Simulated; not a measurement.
Single-point calculation, with input and output: ZnO (part 1 of 2)

The run: single-point calculation of ZnO (slab, 24 atoms in the cell). Method and program: DFT PBE, scalar-relativistic, plane waves, PAW, no spin polarisation.

The structure derives from an entry of the Crystallography Open Database. It belongs to a series of runs on one base structure; here: the slab at its places in the relaxed adsorbed structure. Figures and captions count atoms from 1; the log counts them from 0 in places.

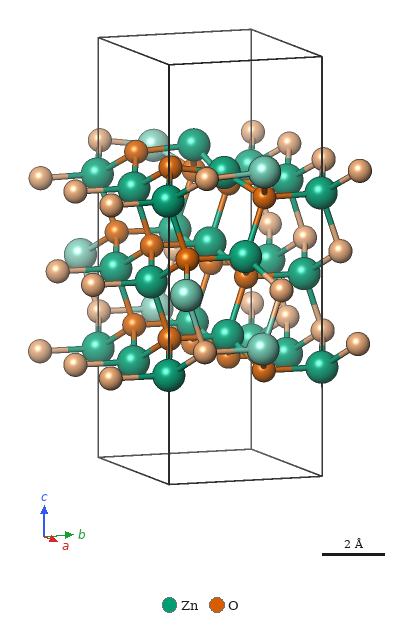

**Figure 1.** The structure as given in the input (ball-and-stick view of the cell of the calculation, with the vacuum cut short, seen slightly off an axis; neighbours outside the cell are drawn fainter). An atom can appear more than once, as a periodic image. Near neighbours in the periodic cell (some may lie outside the picture): Zn has 3 O at 1.88 to 2.03 Å; O has 3 Zn at 1.88 to 2.06 Å; Zn has 4 O at 1.92 to 2.06 Å; O has 4 Zn at 1.94 to 2.04 Å.

The input
```yaml
crystal:
  lattice:
    - [6.5589506404, 0.0, 0.0]
    - [0.0, 5.2931304652, 0.0]
    - [0.0, 0.0, 24.6269208562]
  atoms:
    - { symbol: Zn, position: [0.5, 0.9984973118, 0.3248477569] }
    - { symbol: Zn, position: [0.0, 0.9984973118, 0.3248477569] }
    - { symbol: O, position: [0.5, 0.6194026882, 0.3248477569] }
    - { symbol: O, position: [0.0, 0.6194026882, 0.3248477569] }
    - { symbol: Zn, position: [0.75, 0.4984973118, 0.3632895493] }
    - { symbol: Zn, position: [0.25, 0.4984973118, 0.3632895493] }
    - { symbol: O, position: [0.75, 0.1194026882, 0.3632895493] }
    - { symbol: O, position: [0.25, 0.1194026882, 0.3632895493] }
    - { symbol: Zn, position: [0.75, 0.9984973118, 0.4401731342] }
    - { symbol: Zn, position: [0.25, 0.9984973118, 0.4401731342] }
    - { symbol: O, position: [0.75, 0.6194026882, 0.4401731342] }
    - { symbol: O, position: [0.25, 0.6194026882, 0.4401731342] }
    - { symbol: Zn, position: [0.0020157745, 0.4990705064, 0.477341509] }
    - { symbol: Zn, position: [0.4979883686, 0.4990770393, 0.4773399219] }
    - { symbol: O, position: [0.0011624467, 0.1195714214, 0.4777417898] }
    - { symbol: O, position: [0.4988363053, 0.1195772438, 0.4777410088] }
    - { symbol: Zn, position: [-0.0085631501, 0.9973115523, 0.5561263998] }
    - { symbol: Zn, position: [0.5084898456, 0.9973204083, 0.5561285505] }
    - { symbol: O, position: [0.0039921874, 0.6215330199, 0.5550468254] }
    - { symbol: O, position: [0.4960041739, 0.6215325512, 0.5550431133] }
    - { symbol: Zn, position: [0.2500398558, 0.5090151085, 0.5987253516] }
    - { symbol: Zn, position: [0.7499940528, 0.4764789996, 0.5803193633] }
    - { symbol: O, position: [0.2499679239, 0.131997489, 0.5934748678] }
    - { symbol: O, position: [0.7499705461, 0.1255056846, 0.5908791051] }
basis:
  ecutwfc: 420
kpoints:
  mp_grid: { grid: [3, 3, 1] }
hamiltonian:
  xc: pbe
scf:
  occupations: { method: gaussian, width: 0.05 }
output:
  forces: true
  eigenvalues: true
  write_density: true
  volumetric_format: npy
efield:
  axis: 3
  dipole_correction: true
  ramp_width: 0.04
```

Launch command:
```bash
dft run input.yaml --threads 4 --pin off --max-ram 10240MiB --backend cpu --events-out ev --progress --plain --runs-dir out
```

What the program printed
```
Engine: dft, aarch64-unknown-linux-gnu
Pseudopotentials: kind: paw
Pseudopotential: Zn, paw, valence charge 12, recommended cutoff 420 eV (normal), Zn.paw
Pseudopotential: O, paw, valence charge 6, recommended cutoff 420 eV (normal), O.paw
Functional definition: PBE
  parameter kappa = 0.804
  parameter beta = 0.06672455060314922
  exchange = pbe_x(kappa = kappa, mu = beta*pi^2/3)
  correlation = pbe_c(beta = beta)
Crystal: 24 atoms, lattice volume = 854.982 Å³
Basis set: ecut = 420 eV, 16695 PW (Γ), exchange–correlation on 90×72×360 points (8 copies of the dense FFT grid, shifted against one another)
Bands: 132, of which v1, the nominal top of the filled ones, is band 108 counted from 1 (107 counted from 0)
Symmetry: 1 space group operations
Space group: P1 (ITA 1), of the structure as read, at distance tolerance 9.5e-5 Å
k-points: 5 of 9 (time reversal used)
Non-local potential: Zn, projectors of the file, l = 0: 2, l = 1: 2, l = 2: 3, l = 3: 1
Non-local potential: O, projectors of the file, l = 0: 2, l = 1: 2, l = 2: 1
PAW form: soft (Blöchl's): semilocal exchange-correlation on the pseudo side does not see the compensation charge
PAW one-centre angular grid: Zn, 590 points (default); XC on 64 Gauss nodes
PAW one-centre angular grid: O, 110 points (default); XC on 64 Gauss nodes
Initial density: superposition of atomic densities (neutral atoms: chi_scale 0, normalization atom), corrected by the library's trained network
Initial wavefunctions: pseudopotential atomic-orbital guess
Functional: x = pbe(κ = 0.804, μ = 0.2195149727645171), c = pbe(β = 0.06672455060314922)
SCF iter   1: F=—  HF=-46637.098514 eV  |F-HF|=—  |Δ(HF+E_count)|=         —  Δρ=1.30e-3  dr2=1.25e-2  ethr=1.77e-3  p=-0.002 e·Å  D=-4.43e-4 V/Å  ΔV_dip=0.01 eV  dr2_dipole=4.15e-4  V_vac-E_F(+/−)=4.79/4.78 eV  ⟨swp⟩=7.6  Hψ=3006  notcnv=0  defer=43
efield: sawtooth ramp at fractional position 0.9418 (placed from the atoms, in the widest stretch of the axis that holds none; the zero of the levels goes with the place), width 0.0400; the density the first Hamiltonian is built on has a dipole p = -0.002 e·Å; the dipole correction subtracts the counter field D = -4.43e-4 V/Å, which shifts the + side's vacuum level by +0.01 eV against the − side's; the planar-averaged density in the ramp window peaks in size at 2.0e-6 e/Å³
preconditioner: auto → Resta (q_TF=auto, 2.169 Å⁻¹)  ε∞=3.8  [insulator: Δε(μ)=0.530 eV  Ē_g=11.203 eV  σ=0.050 eV  W_gap=1.00  n_scr=142 (ndim 8)  ℏωp=18.7 eV  f_vac=0.622  D(μ)=0.00/eV (n_scr^D=0)  ε∞_Penn≈3.8  vacuum switching on, ρ_ref=9.1e-3 e/Å³]
SCF iter   2: F=—  HF=-46637.104948 eV  |F-HF|=—  |Δ(HF+E_count)|=   6.43e-3  Δρ=5.47e-4  dr2=2.02e-3  ethr=5.79e-6  p=-0.007 e·Å  D=-1.42e-3 V/Å  ΔV_dip=0.03 eV  dr2_dipole=3.73e-5  V_vac-E_F(+/−)=4.85/4.81 eV  ⟨swp⟩=2.8  Hψ=1357  notcnv=0  defer=91
SCF iter   3: F=—  HF=-46637.105874 eV  |F-HF|=—  |Δ(HF+E_count)|=   9.26e-4  Δρ=3.39e-4  dr2=8.14e-4  ethr=9.37e-7  p=-0.007 e·Å  D=-1.58e-3 V/Å  ΔV_dip=0.04 eV  dr2_dipole=4.34e-6  V_vac-E_F(+/−)=4.88/4.84 eV  ⟨swp⟩=2.0  Hψ=1100  notcnv=0  defer=91
SCF iter   4: F=—  HF=-46637.106077 eV  |F-HF|=—  |Δ(HF+E_count)|=   2.03e-4  Δρ=8.62e-5  dr2=6.25e-5  ethr=3.77e-7  p=-0.008 e·Å  D=-1.60e-3 V/Å  ΔV_dip=0.04 eV  dr2_dipole=1.23e-9  V_vac-E_F(+/−)=4.89/4.85 eV  ⟨swp⟩=2.0  Hψ=1099  notcnv=0  defer=91
SCF iter   5: F=—  HF=-46637.106215 eV  |F-HF|=—  |Δ(HF+E_count)|=   1.39e-4  Δρ=5.77e-5  dr2=2.70e-5  ethr=2.90e-8  p=-0.007 e·Å  D=-1.58e-3 V/Å  ΔV_dip=0.04 eV  dr2_dipole=8.19e-8  V_vac-E_F(+/−)=4.89/4.85 eV  ⟨swp⟩=2.0  Hψ=1105  notcnv=0  defer=91
SCF iter   6: F=—  HF=-46637.106217 eV  |F-HF|=—  |Δ(HF+E_count)|=   1.92e-6  Δρ=2.42e-5  dr2=5.15e-6  ethr=1.25e-8  p=-0.007 e·Å  D=-1.56e-3 V/Å  ΔV_dip=0.04 eV  dr2_dipole=1.14e-8  V_vac-E_F(+/−)=4.89/4.85 eV  ⟨swp⟩=2.0  Hψ=1101  notcnv=0  defer=91
SCF iter   7: F=—  HF=-46637.106219 eV  |F-HF|=—  |Δ(HF+E_count)|=   2.26e-6  Δρ=1.08e-5  dr2=9.08e-7  ethr=2.38e-9  p=-0.007 e·Å  D=-1.57e-3 V/Å  ΔV_dip=0.04 eV  dr2_dipole=9.23e-10  V_vac-E_F(+/−)=4.89/4.85 eV  ⟨swp⟩=2.0  Hψ=1060  notcnv=0  defer=91
SCF iter   8: F=-46637.106220 eV  HF=-46637.106220 eV  |F-HF|=4.54e-8  |Δ(HF+E_count)|=   3.26e-7  Δρ=3.06e-6  dr2=9.37e-8  ethr=4.63e-11  p=-0.007 e·Å  D=-1.58e-3 V/Å  ΔV_dip=0.04 eV  dr2_dipole=7.31e-10  V_vac-E_F(+/−)=4.89/4.85 eV  ⟨swp⟩=16.8  Hψ=4393  notcnv=0
SCF 1 converged in 8 iterations: F = -46637.106220 eV  dr2 = 9.37e-8
  greatest PAW one-centre occupation: 0.988 electrons in one spin orbital (limit 2), on the Zn atom at site 21 (counted from 0), in its partial waves of l = 2
SCF converged after 8 iterations
Free energy (F): -46637.106220 eV
Harris-Foulkes:  -46637.106220 eV  (|F-HF|=4.54e-8)
Internal energy: -46637.106220 eV  (E = F + TS)
E sigma→0 (E₀):  -46637.106220 eV
Fermi energy:    -0.693015 eV
Dipole field:    D = -0.001560 V/Å  (p = -0.007369 e·Å, saw-weighted, corrected)
Work function:   Φ+ = 4.8932 eV   Φ− = 4.8548 eV
Levels:          The Fermi level and band energies are counted from a zero that moves with the ramp; work functions are not
--- Per-component energies (eV) ---
  E_band       = -1409.517382
  E_kinetic    = 3648.818720
  E_local      = -246152.620901  (includes V_loc(G=0)·N_el)
  E_nonlocal   = 8004.552921
  E_hartree    = 120043.072629
  E_xc         = -2511.164750
  E_vxc        = -1726.914252  (∫ρ·V_xc dr)
  E_paw        = -23877.380632  (= ΣΔE_a)
  E_vpaw       = -5269.553987  (= ΣTr[D̂ρ^β])
  E_aug_tail   = 0.024544  (compensation charges beyond the density's cutoff)
  E_efield     = 0.000006  (sawtooth field / dipole correction)
  E_vefield    = -0.025929  (∫n·V_field dr)
  E_ewald      = 94207.591244
  E_smearing   = -0.000000  (= −TS)
  E_closure    = -0.000000  (closes the sum)
  Σ components = -46637.106220   (vs F -46637.106220, Δ=0.00e0)
--- Forces (eV/Å), atoms counted from 1 ---
  atom   1  Zn    -0.00417364    -1.36348121     1.18670901
  atom   2  Zn     0.00417637    -1.36348268     1.18670586
  atom   3  O      0.00568315     0.73764521     0.22240077
  atom   4  O     -0.00568596     0.73764414     0.22239708
  atom   5  Zn     0.00001306     0.65544057    -0.86709042
  atom   6  Zn    -0.00000842     0.66046559    -0.85992114
  atom   7  O     -0.00000292     0.06969161    -0.98480661
  atom   8  O     -0.00001932     0.06968441    -1.00190634
  atom   9  Zn    -0.00006077    -0.08182608     0.23436209
  atom  10  Zn    -0.00003927    -0.13450580     0.25422269
  atom  11  O      0.00016671     0.02721072     0.44705713
  atom  12  O     -0.00004783     0.09073549     0.21941708
  atom  13  Zn     0.07594534    -0.17521849    -0.13604064
  atom  14  Zn    -0.07607809    -0.17558112    -0.13665106
  atom  15  O     -0.13326239     0.02106946    -0.20140924
  atom  16  O      0.13307382     0.02090172    -0.20115045
  atom  17  Zn     0.91239720     0.61221906     0.46562781
  atom  18  Zn    -0.91169558     0.61259923     0.46529758
  atom  19  O      0.20618540     0.14745557     0.65916916
  atom  20  O     -0.20573718     0.14820151     0.65927628
  atom  21  Zn    -0.00222490    -1.46612098    -1.63707954
  atom  22  Zn     0.00092085    -0.30040491    -0.10499248
  atom  23  O      0.00062204     0.38002805    -0.23795593
  atom  24  O     -0.00014843     0.06965673     0.14643296
  max |Σ_I F_I| component: 7.16e-5 eV/Å
--- Band table (eV; the first three rows and the last of 5) ---
```

Cost: a run of the PBE single point behind this (24 atoms in its input) took 30 s of wall time on 4 threads of Arm Neoverse V2, with a peak memory of 2.3 GiB. The host was shared, and the program was a development build.
